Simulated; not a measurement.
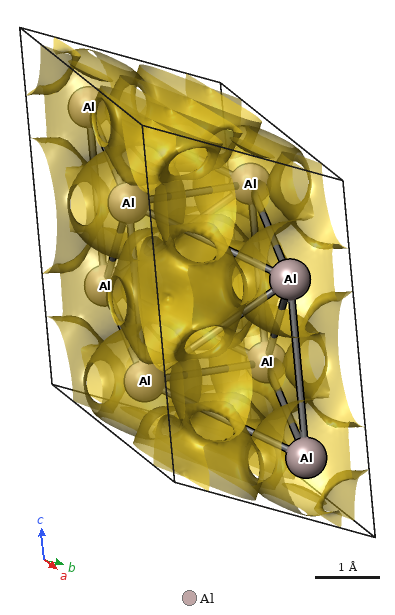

*Al. Isosurface of the electron localisation function at 0.55 (yellow), seen slightly off an axis. Only the valence region is drawn (cores and ρ < 0.01 e/Å³ removed). Sticks mark near contacts.*

Space group P6₃/mmc; a cell that goes back to a database of computed crystals (as listed there, or changed since), not necessarily the ambient phase.

All numbers below come from DFT r2SCAN, scalar-relativistic, plane waves, PAW.

Input

```
crystal:
  lattice:
    - [1.4040431969, -2.431874153, -4.6890806101]
    - [1.4040431969, -2.431874153, 4.6890806101]
    - [-5.6161727875, 1.0e-10, 0.0]
  atoms:
    - { symbol: Al, position: [0.9583333333, 0.7083333333, 0.1666666667] }
    - { symbol: Al, position: [0.4583333333, 0.2083333333, 0.1666666667] }
    - { symbol: Al, position: [0.9583333333, 0.7083333333, 0.6666666667] }
    - { symbol: Al, position: [0.4583333333, 0.2083333333, 0.6666666667] }
    - { symbol: Al, position: [0.0416666667, 0.2916666667, 0.3333333333] }
    - { symbol: Al, position: [0.5416666667, 0.7916666667, 0.3333333333] }
    - { symbol: Al, position: [0.0416666667, 0.2916666667, 0.8333333333] }
    - { symbol: Al, position: [0.5416666667, 0.7916666667, 0.8333333333] }
basis:
  ecutwfc: 500
kpoints:
  mp_grid: { grid: [14, 14, 14] }
hamiltonian:
  xc: r2scan
scf:
  occupations: { method: gaussian, width: 0.15 }
output:
  forces: true
  stress: true
  eigenvalues: true
  write_density: true
  write_potential: true
  elf: true
  volumetric_format: npy
```

Launched as:

```sh
dft run input.yaml --threads 1 --pin off --max-ram 2560MiB --backend cpu --events-out ev --progress --plain --runs-dir out
```

Q: Where are the electrons localised?

A: The surface consists of one network that runs through the whole crystal, counted in one cell of 8 atoms. Regions shared between cells count once. There are no localised bonds or lone pairs at this value. Profiles from the grid: Al–Al (2.81 Å): the ELF peaks at about 0.65 between the atoms. Al–Al (2.85 Å): the ELF peaks at about 0.60 between the atoms.

Q: Does the calculation make it a metal, or give it a gap?

A: It is metallic or semimetallic at this level of theory: no gap opens.
